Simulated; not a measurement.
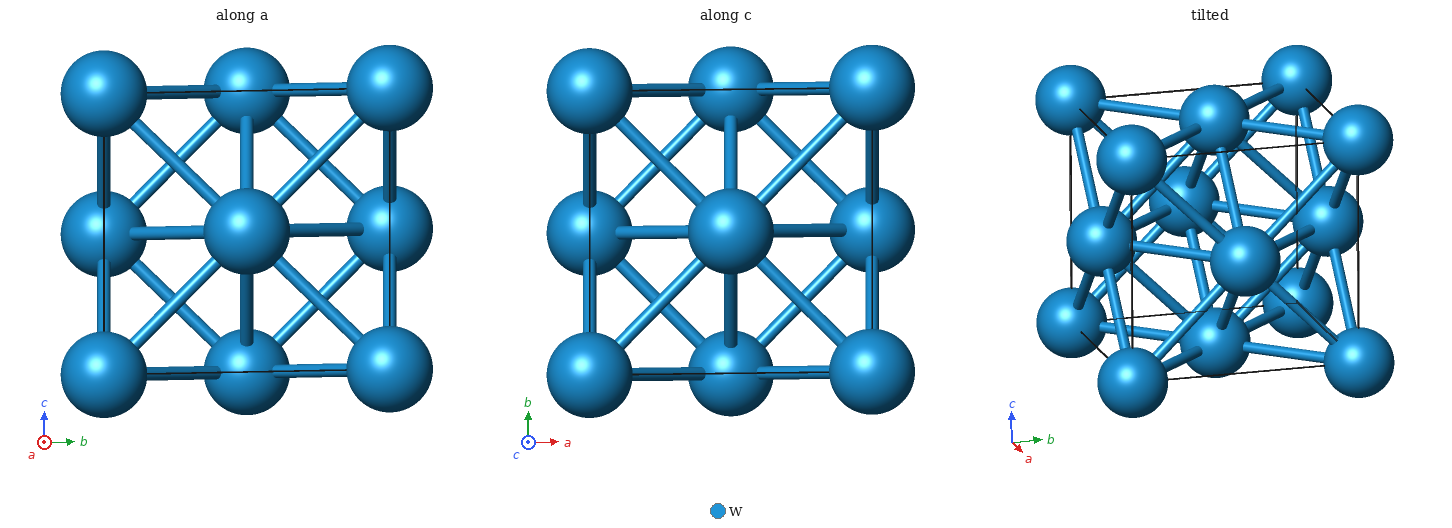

The crystal in a ball-and-stick representation, seen along the a axis, along the c axis and slightly off an axis. The parallelepiped is the drawn cell (a repeat of the simulation cell). Cell: a = 4.216 Å, b = 4.238 Å, c = 4.169 Å, α = 88.90°, β = 91.04°, γ = 89.34°.

- The element is tungsten.
- Strictly the space group is P-1 (No. 2, within 0.01 Å). It is a distorted form of a face-centred cubic structure, space group Fm-3m (No. 225) within 0.25 Å: face-centred cubic (Cu type).
- The cell holds four atoms.
- Each W is bonded to twelve W in a cuboctahedral arrangement at about 2.9 to 3.0 Å.
- The bonds build a three-dimensional framework.

The cell started as a structure as deposited in the Crystallography Open Database. The cell was then strained or its atoms displaced on purpose. It went into a calculation with the program.

At this level of theory the cell isn't at rest (stretched, at -27 GPa), so its distances can differ from those at equilibrium, the more so the softer the solid.

Cost: the PBE single point behind this took 75 s (wall time) on one thread (processor not recorded). The command was `dft run input.yaml --threads 1 --pin off --max-ram 1331MiB --backend cpu --events-out ev --progress --plain --runs-dir out`. The program was a development build.
